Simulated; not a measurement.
## VN: geometry relaxation (part 1 of 2)

- system: VN (4 atoms in the cell)
- method: DFT r2SCAN, scalar-relativistic, plane waves, PAW, spin-polarised

The structure derives from an entry of the Crystallography Open Database. Figures and captions count atoms from 1; the log counts them from 0 in places.

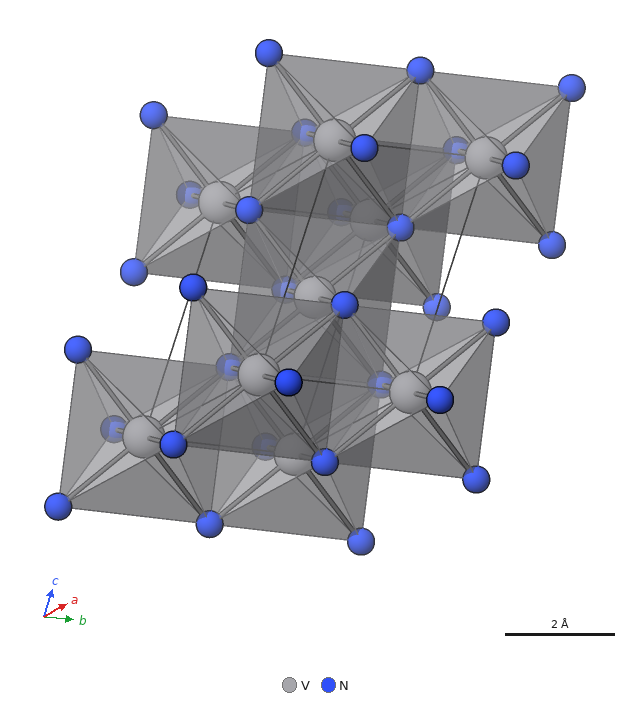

The input geometry (polyhedral view of the reduced cell, seen at an oblique angle; polyhedra are completed across the faces of the cell).

**Input**
```yaml
crystal:
  lattice:
    - [-2.064, -2.064, 4.128]
    - [-4.128, -2.064, 2.064]
    - [-2.064, -4.128, 2.064]
  atoms:
    - { symbol: V, position: [0.0, 0.0, 0.0], spin: 1.34 }
    - { symbol: "N", position: [1.2499999999, -0.7500000001, -0.7500000001] }
    - { symbol: V, position: [0.5, 0.5, 0.5], spin: -1.34 }
    - { symbol: "N", position: [1.7500000001, -0.2499999999, -0.2499999999] }
basis:
  ecutwfc: 500
  ecutrho_ratio: 4
kpoints:
  mp_grid: { grid: [14, 14, 14] }
hamiltonian:
  xc: r2scan
scf:
  occupations: { method: gaussian, width: 0.05 }
output:
  forces: true
  stress: true
  eigenvalues: true
  populations: true
  efg:
    contact_densities: true
    quadrupole_moments_barn: { V: -0.052, "N": 0.02044 }
magnetization:
  spin_polarized: true
relax:
  f_tol: 0.01
  max_steps: 40
```

Hardware: 2 threads of Intel Xeon @ 2.50GHz (Skylake/Cascade Lake), 189 GiB of memory available, shared host.

Command:
```bash
dft run input.yaml --threads 2 --pin off --max-ram 5120MiB --backend cpu --events-out ev --progress --plain --runs-dir out
```

**The program's output**
```
Warning: output.stress: scf.convergence.dr2_threshold = 1e-7 eV (the SCF's general default) is looser than the 4e-10 eV advised for a printed stress (1e-10 eV for each atom of the cell: 4). What an SCF threshold leaves in a stress goes as its square root, and in the free energy as the threshold itself, and one threshold admits the most on a small cell: of the crystals measured, under no hybrid functional and no lock of the moments, on runs that ended without the residual-converged pass, on stresses that held no estimate of that error, the worst erred by over 100 MPa in a component at 1e-7 eV an atom and by under 5 at 1e-10. Every solve of this run answers to scf.convergence.dr2_threshold, and the tensor of one is reported: a single SCF on the reported geometry and on this run's grids (its basis.xc_grid and basis.ecutrho_ratio typed), with scf.convergence.dr2_threshold at 4e-10 eV or tighter, prints it and tightens no other solve. Else set scf.convergence.dr2_threshold to 4e-10 eV or tighter. The threshold is an SCF's pass mark: one that does not reach it within its budget of iterations ends unconverged, or closes short of it on a stop that the run arms, and scf.convergence.dr2_threshold's page says what that costs each kind of run
basis.fft_grid_basis auto: the FFT boxes are laid along the combinations [[1, 0, -1], [0, 1, -1], [0, 0, 1]] of the cell's own vectors, 2.919, 2.919 and 5.056 Å long. The dense box has 24×24×40 points. Along the cell's own vectors, as sized, it would have 40×40×40, 2.78 times as many. Of the 12 symmetry operations that the crystal satisfies within crystal.symmetry.tolerance (time reversal apart; of a slab, those that keep its plane) the dense box along the cell's own vectors carries 12, and the one as laid loses 8 of those. basis.fft_grid_basis: typed keeps the cell's own vectors: state it where this run's energies or levels are differenced outside the engine with another run's, or held beside a run that keeps those vectors.
Engine: dft, x86_64-unknown-linux-gnu
Pseudopotentials: kind: paw
Pseudopotential: V, paw, valence charge 13, recommended cutoff 500 eV (meta_gga), V.paw
Pseudopotential: N, paw, valence charge 5, recommended cutoff 500 eV (meta_gga), N.paw
Functional definition: r2SCAN
  parameter k0 = 0.174
  parameter k1 = 0.065
  parameter a1 = 4.9479
  exchange = r2scan_x(k0 = k0, k1 = k1, a1 = a1)
  correlation = r2scan_c
Crystal: 4 atoms, lattice volume = 35.171 Å³
Basis set: ecut = 500 eV, 893 PW (Γ), FFT grids on a1−a3, a2−a3, a3, exchange–correlation on 96×96×160 points (64 copies of the dense FFT grid, shifted against one another)
Bands: 24, of which v1, the nominal top of the filled ones, is band 18 counted from 1 (17 counted from 0)
Symmetry: 12 space group operations
Space group: R-3m (ITA 166), of the structure as read, at distance tolerance 3.3e-5 Å
Magnetic group: BNS 166.102 (UNI 1332), of the structure as read, at distance tolerance 3.3e-5 Å
k-points: 288 of 2744
Non-local potential: V, projectors of the file, l = 0: 3, l = 1: 2, l = 2: 3, l = 3: 1
Non-local potential: N, projectors of the file, l = 0: 2, l = 1: 2, l = 2: 1
PAW form: soft (Blöchl's): semilocal exchange-correlation on the pseudo side does not see the compensation charge
PAW frozen core: V, regenerated for the run's functional (the file was generated under x = pbe(κ = 0.804, μ = 0.2195149727645171), c = pbe(β = 0.06672455060314922))
PAW frozen core: N, regenerated for the run's functional (the file was generated under x = pbe(κ = 0.804, μ = 0.2195149727645171), c = pbe(β = 0.06672455060314922))
PAW one-centre angular grid: V, 590 points (default); XC on 160 Gauss nodes
PAW one-centre angular grid: N, 302 points (default); XC on 160 Gauss nodes
Initial density: superposition of atomic densities (chi_scale 0.1, normalization cell, long waves kept (reshape's long-wave potential 0.00 eV rms))
Starting moments: Σ|m| = 2.68 μB on 2 of 4 sites
Starting magnetic order: antiferromagnet; a translation exchanges its spin sublattices: spin-degenerate at every k-point
Initial wavefunctions: pseudopotential atomic-orbital guess
Functional: x = r2scan, c = r2scan; τ floored in thin density (d = 2e-4 eV/Å³)
WARN: the translation (0.5, 0.5, 0.5) carries every atom to within crystal.symmetry.tolerance of an atom of its element with the starting moment reversed, but both spin channels are solved: site 3 translated lies 3.46e-10 (fractional; 2.86e-9 Å) from site 1 (counted from 0 in this solve's list of atoms, which can differ from the deck's where the deck declares a space group, asks for a supercell or sets defects), and one channel is solved only where every such distance is under 5.68e-14 (fractional). A two-channel solve makes about twice the Hamiltonian applications of a one-channel solve. Where the deck types every atom, coordinates typed digit for digit as the partner's plus the translation, between 0 and 1 (0.2553 and 0.7553), lie under that distance; relaxed ones, or ones converted from Cartesian, may not. crystal.symmetry.spin_inversion_symmetry: false solves both channels without this notice (see the input reference for what else it changes)
SCF iter   1: F=—  HF=-6609.012803 eV  |F-HF|=—  |Δ(HF+E_count)|=         —  Δρ=5.25e-2 (↑5.25e-2 ↓5.25e-2)  dr2=3.73e0  dr2_τ=1.74e-1  dr2_m=1.12e-1  M=0.000 μB ∫|m|=2.210 μB  β_m=0.30  ethr=3.10e-3  ⟨swp⟩=5.1  Hψ=50689  notcnv=0
Mixer restart at iter 1: flushing history
preconditioner: auto → Kerker (q_TF=auto, 2.739 Å⁻¹)  [metal: Δε(μ)=0.007 eV  Ē_g=10.109 eV  σ=0.050 eV  W_gap=0.08  n_scr=16 (ndim 8)  ℏωp=28.0 eV  f_vac=0.000  D(μ)=2.72/eV (n_scr^D=28)]
spin=Collinear: Kerker preconditioning applied to the charge; magnetization (m = ρ↑ − ρ↓) channel mixes plain (no charge-response kernel on spin).
SCF iter   2: F=—  HF=-6608.028238 eV  |F-HF|=—  |Δ(HF+E_count)|=   9.85e-1  Δρ=2.83e-2 (↑2.83e-2 ↓2.83e-2)  dr2=9.01e-1  dr2_τ=1.09e-2  dr2_m=4.85e-2  M=0.000 μB ∫|m|=2.320 μB  β_m=0.30  ethr=3.10e-3  ⟨swp⟩=2.2  Hψ=26959  notcnv=0  defer=646  κ⁻¹=1.0e0(r=1)
SCF iter   3: F=—  HF=-6607.916295 eV  |F-HF|=—  |Δ(HF+E_count)|=   1.12e-1  Δρ=1.70e-2 (↑1.70e-2 ↓1.70e-2)  dr2=1.25e-1  dr2_τ=5.97e-3  dr2_m=2.34e-2  M=0.000 μB ∫|m|=2.420 μB  β_m=0.30  ethr=2.50e-3  ⟨swp⟩=2.1  Hψ=20842  notcnv=0  defer=648  κ⁻¹=6.0e-2(r=2)
SCF iter   4: F=—  HF=-6608.246390 eV  |F-HF|=—  |Δ(HF+E_count)|=         —  Δρ=1.52e-2 (↑1.52e-2 ↓1.52e-2)  dr2=7.75e-2  dr2_τ=3.34e-3  dr2_m=3.39e-2  M=0.000 μB ∫|m|=2.602 μB  β_m=0.30  ethr=3.49e-4  ⟨swp⟩=2.1  Hψ=21066  notcnv=0  defer=654
Mixer restart at iter 4: flushing history
SCF iter   5: F=—  HF=-6608.403756 eV  |F-HF|=—  |Δ(HF+E_count)|=   1.57e-1  Δρ=1.42e-2 (↑1.42e-2 ↓1.42e-2)  dr2=5.55e-2  dr2_τ=2.39e-3  dr2_m=3.84e-2  M=0.000 μB ∫|m|=2.716 μB  β_m=0.30  ethr=2.15e-4  ⟨swp⟩=2.0  Hψ=16472  notcnv=0  defer=654  κ⁻¹=1.0e0(r=1)
SCF iter   6: F=—  HF=-6608.593335 eV  |F-HF|=—  |Δ(HF+E_count)|=   1.90e-1  Δρ=1.05e-2 (↑1.05e-2 ↓1.05e-2)  dr2=2.11e-2  dr2_τ=7.80e-4  dr2_m=2.82e-2  M=0.000 μB ∫|m|=2.916 μB  β_m=0.30  ethr=1.54e-4  ⟨swp⟩=2.6  Hψ=25985  notcnv=0  defer=654  κ⁻¹=6.2e-2(r=2)
SCF iter   7: F=—  HF=-6608.624080 eV  |F-HF|=—  |Δ(HF+E_count)|=   3.07e-2  Δρ=2.85e-3 (↑2.85e-3 ↓2.85e-3)  dr2=3.09e-3  dr2_τ=1.16e-4  dr2_m=1.43e-3  M=-0.000 μB ∫|m|=3.053 μB  β_m=0.30  ethr=5.86e-5  ⟨swp⟩=2.0  Hψ=27138  notcnv=0  defer=652  κ⁻¹=1.7e-3(r=3)
SCF iter   8: F=—  HF=-6608.624318 eV  |F-HF|=—  |Δ(HF+E_count)|=   2.38e-4  Δρ=2.66e-3 (↑2.66e-3 ↓2.66e-3)  dr2=2.81e-3  dr2_τ=9.17e-5  dr2_m=1.19e-3  M=0.000 μB ∫|m|=3.054 μB  β_m=0.30  ethr=8.58e-6  ⟨swp⟩=1.0  Hψ=13856  notcnv=0  defer=652  κ⁻¹=1.4e-4(r=4)
SCF iter   9: F=—  HF=-6608.628051 eV  |F-HF|=—  |Δ(HF+E_count)|=   3.73e-3  Δρ=5.70e-4 (↑5.69e-4 ↓5.70e-4)  dr2=5.16e-5  dr2_τ=4.57e-6  dr2_m=6.26e-5  M=0.000 μB ∫|m|=3.085 μB  β_m=0.30  ethr=7.79e-6  ⟨swp⟩=2.0  Hψ=25558  notcnv=0  defer=654  κ⁻¹=2.1e-5(r=5)
SCF iter  10: F=—  HF=-6608.628273 eV  |F-HF|=—  |Δ(HF+E_count)|=   2.22e-4  Δρ=4.45e-4 (↑4.45e-4 ↓4.43e-4)  dr2=2.80e-5  dr2_τ=2.44e-6  dr2_m=4.24e-5  M=-0.000 μB ∫|m|=3.084 μB  β_m=0.30  ethr=1.43e-7  ⟨swp⟩=2.0  Hψ=23066  notcnv=0  defer=654  κ⁻¹=1.7e-5(r=6)
SCF iter  11: F=—  HF=-6608.628319 eV  |F-HF|=—  |Δ(HF+E_count)|=   4.60e-5  Δρ=1.53e-4 (↑1.52e-4 ↓1.53e-4)  dr2=6.68e-6  dr2_τ=1.62e-7  dr2_m=3.22e-6  M=0.000 μB ∫|m|=3.080 μB  β_m=0.30  ethr=7.78e-8  ⟨swp⟩=2.0  Hψ=24296  notcnv=0  defer=654  κ⁻¹=1.4e-5(r=7)
SCF iter  12: F=—  HF=-6608.628326 eV  |F-HF|=—  |Δ(HF+E_count)|=   6.83e-6  Δρ=1.40e-4 (↑1.40e-4 ↓1.39e-4)  dr2=2.22e-6  dr2_τ=2.50e-7  dr2_m=4.80e-6  M=0.000 μB ∫|m|=3.079 μB  β_m=0.30  ethr=1.86e-8  ⟨swp⟩=2.0  Hψ=24274  notcnv=0  defer=654  κ⁻¹=1.3e-5(r=8)
SCF iter  13: F=—  HF=-6608.628335 eV  |F-HF|=—  |Δ(HF+E_count)|=   9.01e-6  Δρ=6.91e-5 (↑6.91e-5 ↓6.88e-5)  dr2=1.57e-6  dr2_τ=5.82e-8  dr2_m=7.53e-7  M=-0.000 μB ∫|m|=3.081 μB  β_m=0.30  ethr=6.16e-9  ⟨swp⟩=2.0  Hψ=24306  notcnv=0  defer=654  κ⁻¹=1.5e-6(r=8)
SCF iter  14: F=—  HF=-6608.628340 eV  |F-HF|=—  |Δ(HF+E_count)|=   4.94e-6  Δρ=3.94e-5 (↑3.93e-5 ↓3.94e-5)  dr2=4.00e-7  dr2_τ=1.46e-8  dr2_m=2.74e-7  M=0.000 μB ∫|m|=3.081 μB  β_m=0.30  ethr=4.35e-9  ⟨swp⟩=2.0  Hψ=23682  notcnv=0  defer=654  κ⁻¹=9.5e-7(r=8)
SCF iter  15: F=-6608.628342 eV  HF=-6608.628341 eV  |F-HF|=7.45e-8  |Δ(HF+E_count)|=   1.18e-6  Δρ=9.64e-6 (↑9.64e-6 ↓9.51e-6)  dr2=3.11e-8  dr2_τ=1.21e-9  dr2_m=9.37e-9  M=-0.000 μB ∫|m|=3.081 μB  ethr=1.11e-9  ⟨swp⟩=6.7  Hψ=51155  notcnv=0
SCF 1 converged in 15 iterations: F = -6608.628342 eV  dr2 = 3.11e-8
  greatest PAW one-centre occupation: 1.002 electrons in one spin orbital (limit 2), on the V atom at site 0 (counted from 0), in its partial waves of l = 1
relax step   1: F+E_penalty+E_count = -6608.62834150 eV  Δ(F+E_penalty+E_count) = +0.000e0 eV  max|allowed force component| = 1.450e-6 eV/Å  Δτ_max = 0.0000 Å  (15 SCF iters, dr2 threshold 2.50e-6 eV, accepted)
Initial density: handed on by an earlier stage of this run
Starting moments: Σ|m| = 2.68 μB on 2 of 4 sites; this step starts from the density that it was given
Initial wavefunctions: those handed on with the density
the translation (0.5, 0.5, 0.5) carries every atom to within crystal.symmetry.tolerance of an atom of its element with the starting moment reversed, but both spin channels are solved: site 3 translated lies 3.46e-10 (fractional; 2.86e-9 Å) from site 1 (counted from 0 in this solve's list of atoms, which can differ from the deck's where the deck declares a space group, asks for a supercell or sets defects), and one channel is solved only where every such distance is under 5.68e-14 (fractional). A two-channel solve makes about twice the Hamiltonian applications of a one-channel solve. Where the deck types every atom, coordinates typed digit for digit as the partner's plus the translation, between 0 and 1 (0.2553 and 0.7553), lie under that distance; relaxed ones, or ones converted from Cartesian, may not. crystal.symmetry.spin_inversion_symmetry: false solves both channels without this notice (see the input reference for what else it changes)
iter 1 solved again at ethr=9.05e-11 eV; its pass at ethr=3.10e-3 eV (dr2=3.26e-8 eV) is discarded
```

The r2SCAN relaxation behind this (4 atoms in its input) took 3.4 min of wall time on 2 threads of Intel Xeon at 2.5 GHz (Skylake/Cascade Lake). The machine was shared, so the time is rough. The program was a development build.
